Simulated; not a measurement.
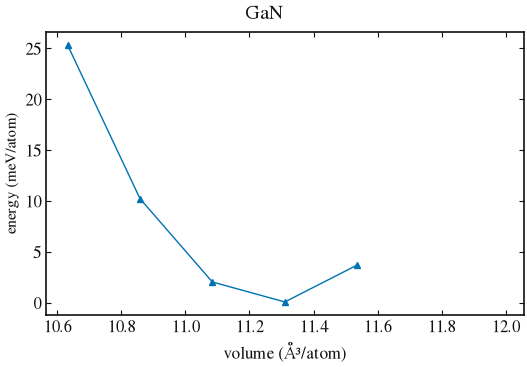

The plot gives the computed energy against volume for GaN, space group P6_3mc (No. 186).

The given structure:
```
CELL_PARAMETERS angstrom
3.18000 0.00000 0.00000
-1.59000 2.75396 0.00000
0.00000 0.00000 5.16600
ATOMIC_POSITIONS crystal
Ga 0.66667 0.33333 0.50000
Ga 0.33333 0.66667 0.00000
N 0.66667 0.33333 0.87500
N 0.33333 0.66667 0.37500
```

Method: plane-wave DFT, no spin polarisation; energies at scaled volumes of the given cell, shape and fractions fixed, counted from the fit's minimum, third-order Birch-Murnaghan fit. Level: r2SCAN with D3(BJ).

k mesh 10×10×5; occupations Fermi–Dirac; smearing width 0.05 eV; potentials built-in PAW; wave cutoff 500 eV; density cutoff 2000 eV.

The points at volume 11.76 Å³/atom and 11.99 Å³/atom are left out of the plot. What values does the calculation give there?

```
volume (Å³/atom)  energy (meV/atom)
           11.76              12.38
           11.99              25.57
```

Note: the atomic fractions, and in a volume scan the shape, are frozen while scaling, which makes layered, chain and framework solids too stiff.

The r2SCAN+D3(BJ) equation of state behind this (4 atoms in its input) took 1.7 min of wall time on 2 threads of Intel Xeon at 2.5 GHz (Skylake/Cascade Lake). The host was shared, and the program was a development build.
